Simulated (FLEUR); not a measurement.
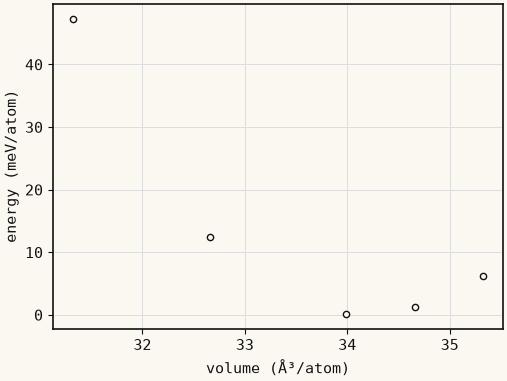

The figure shows the energy against volume for LaTe, space group Fm-3m (No. 225).

Cell as given: a = 4.551 Å, b = 4.551 Å, c = 4.551 Å, α = 60.00°, β = 60.00°, γ = 60.00°; 2 atoms.

Computed with FLEUR MaX-R8.1 (later development tree): all-electron LAPW DFT, no spin polarisation; energies at scaled volumes of the given cell, shape and fractions fixed, counted from the fit's minimum, third-order Birch-Murnaghan fit. Level: PBE.

| setting | value |
| --- | --- |
| k mesh | 7×7×7 |
| occupations | Fermi–Dirac |
| smearing width | 0.05 eV |
| potentials | all electron |
| program settings | basis FLAPW, kmax 4.1 1/bohr |

The points at volume 31.99 Å³/atom and 33.32 Å³/atom are left out of the plot. What values does the calculation give there?

```
volume (Å³/atom)  energy (meV/atom)
           31.99              26.66
           33.32               3.72
```
